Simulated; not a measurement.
Input

```
crystal:
  lattice:
    - [5.0262972877, -5.0262972877, 0.0]
    - [-5.0262972877, -5.0262972877, 0.0]
    - [0.0, 0.0, -7.3717413094]
  atoms:
    - { symbol: Pb, position: [0.5, 0.5, 0.0] }
    - { symbol: Si, position: [0.0, 0.5, 0.5] }
    - { symbol: Si, position: [0.0, 1.0, 1.0] }
    - { symbol: Si, position: [0.5, 1.0, 0.5] }
    - { symbol: Si, position: [0.75, 0.25, 0.25] }
    - { symbol: Si, position: [0.25, 0.25, 0.75] }
    - { symbol: Si, position: [0.25, 0.75, 0.25] }
    - { symbol: Si, position: [0.75, 0.75, 0.75] }
    - { symbol: O, position: [0.9212393059, 0.3287606941, 0.375] }
    - { symbol: O, position: [0.4212393059, 0.3287606941, 0.875] }
    - { symbol: O, position: [0.4212393059, 0.8287606941, 0.375] }
    - { symbol: O, position: [0.9212393059, 0.8287606941, 0.875] }
    - { symbol: O, position: [0.8287606941, 0.0787606941, 0.125] }
    - { symbol: O, position: [0.3287606941, 0.0787606941, 0.625] }
    - { symbol: O, position: [0.3287606941, 0.5787606941, 0.125] }
    - { symbol: O, position: [0.8287606941, 0.5787606941, 0.625] }
    - { symbol: O, position: [0.6712393059, 0.4212393059, 0.125] }
    - { symbol: O, position: [0.1712393059, 0.4212393059, 0.625] }
    - { symbol: O, position: [0.1712393059, 0.9212393059, 0.125] }
    - { symbol: O, position: [0.6712393059, 0.9212393059, 0.625] }
    - { symbol: O, position: [0.5787606941, 0.1712393059, 0.375] }
    - { symbol: O, position: [0.0787606941, 0.1712393059, 0.875] }
    - { symbol: O, position: [0.0787606941, 0.6712393059, 0.375] }
    - { symbol: O, position: [0.5787606941, 0.6712393059, 0.875] }
  host:
    lattice:
      - [-2.5131486438, 2.5131486438, 3.6858706547]
      - [2.5131486438, -2.5131486438, 3.6858706547]
      - [2.5131486438, 2.5131486438, -3.6858706547]
    atoms:
      - { symbol: Si, position: [0.0, 0.0, 0.0] }
      - { symbol: Si, position: [0.75, 0.25, 0.5] }
      - { symbol: O, position: [0.375, 0.2174786118, 0.3424786118] }
      - { symbol: O, position: [0.9674786118, 0.625, 0.8424786118] }
      - { symbol: O, position: [0.7825213882, 0.125, 0.1575213882] }
      - { symbol: O, position: [0.875, 0.0325213882, 0.6575213882] }
basis:
  ecutwfc: 420
  xc_grid: 2
kpoints:
  mp_grid: { grid: [2, 2, 2], shift: [0.5, 0.5, 0.5] }
hamiltonian:
  xc: pbe
scf:
  occupations: { method: gaussian, width: 0.02 }
output:
  forces: true
  stress: false
  eigenvalues: true
  charged_corrections: { defect_position: [0.5, 0.5, 0.0] }
  write_density: true
  write_potential: true
  elf: true
  volumetric_format: npy
relax:
  adjacent_minimum: "off"
  f_tol: 0.03
  max_steps: 40
```

Command:

```sh
dft run input.yaml --threads 8 --pin off --max-ram 16384MiB --backend cpu --events-out ev --progress --plain --runs-dir out
```

The fields are those of the relaxed geometry.

These are results of DFT PBE, scalar-relativistic, plane waves, PAW, not measurements.

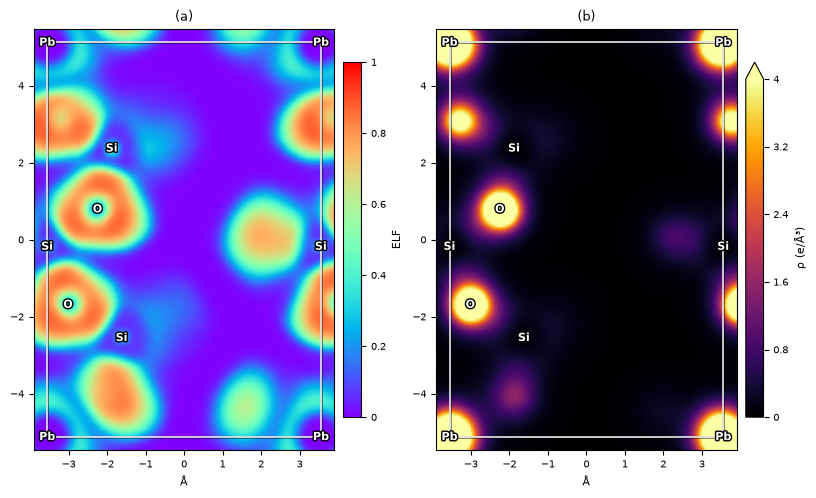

Si₇PbO₁₆ (cell with a defect). (a) electron localisation function; (b) valence charge density (pseudo) on the (101) plane of the calculation cell.

The density is the valence pseudo-density of a PAW calculation; it isn't the true density close to the nuclei.

Q: Read the bonding off the picture.

A:
- The plane passes through Pb, Si and O nuclei.
- Atoms just off the plane (O, 0.4 Å away) can leave unmarked features too.
- Si–O (1.64 Å): ρ is about 1.2 e/Å³ halfway; the ELF peaks at about 0.85 between the atoms (a shared but strongly polarised pair).
- Between the atoms the lowest density in this plane is 0.002 e/Å³.
- The ELF also peaks beside O, away from the bonds: lone-pair regions.

Q: Metal or insulator at this level of theory?

A: It is gapped, with a Kohn–Sham gap of 2.9 eV at the computed k-points, an upper bound to the gap of this method.

Time and hardware: the PBE relaxation behind this (24 atoms in its input) took 6.5 s on 8 threads of Intel Xeon 6975P-C (Granite Rapids), with a peak memory of 0.63 GiB. The machine was shared with other jobs. The program was a development build.
